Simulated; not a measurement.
System: ZrO₂, space group Fm-3m (No. 225).

Structure:
```xyz
3
Lattice="0.0000 2.5350 2.5350 2.5350 0.0000 2.5350 2.5350 2.5350 0.0000" Properties=species:S:1:pos:R:3 pbc="T T T"
Zr    0.0000    0.0000    0.0000
O     1.2675    1.2675    1.2675
O     3.8025    3.8025    3.8025
```

How it was computed, with an electronic-structure code: biaxial strain in the xy plane and strain along z of a crystal, fractional coordinates fixed, by plane-wave density functional theory with PAW datasets, free energies less that of the undisturbed cell. Level: r2SCAN, no spin polarisation.

```csv
setting,value
wave cutoff,500 eV
k mesh,8×8×8
occupations,Gaussian
smearing width,0.05 eV
k shift,"(0, 0, 0) (mesh steps)"
start,as given
```

Predict the map of the energy change over strain zz and strain xx = yy. The grid: strain zz −0.03, −0.015, 0, 0.015, 0.03 ; strain xx = yy −0.03, −0.015, 0, 0.015, 0.03.

At the origin the energy is lower than all eight neighbouring grid points, so a minimum lies at or close to the given structure. The energy change is least, 0.00 meV/atom, at strain zz of 0 and strain xx = yy of 0, and largest, 99.09 meV/atom, at strain zz of −0.03 and strain xx = yy of −0.03. Near the origin the softest direction lies along strain zz, turned by about 14° so that strain xx = yy takes the opposite sign; the curvature across the valley is 2.7 times that along it.

Energy change (meV/atom); rows strain xx = yy, columns strain zz:
```
        -0.03  -0.015      0  0.015   0.03
 -0.03  99.09   73.14  57.39  51.23  54.09
-0.015  49.62   28.41  17.03  14.86  21.34
     0  24.65    7.59   0.00   1.29  10.89
 0.015  21.84    8.39   4.10   8.37  20.64
  0.03  39.06   28.73  27.27  34.07  48.60
```

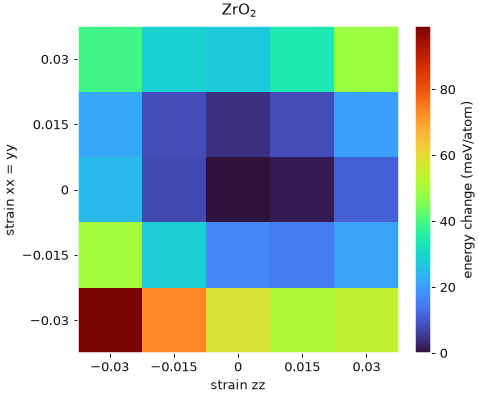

Limits of the calculation: reference crystal is not relaxed.

Timing: 25 of the runs behind this (r2SCAN single point; inputs of 3 atoms) took 2.9 to 9.7 s of wall time each (median 5.1 s), on one thread of AMD EPYC 7R43 (Zen 3) or Intel Xeon at 2.5 GHz (Skylake/Cascade Lake). Launch command: `dft run input.yaml --threads 1 --pin off --max-ram 2560MiB --backend cpu --events-out ev --progress --plain --runs-dir out`. The hosts were shared, so the times are rough. The program was a development build.
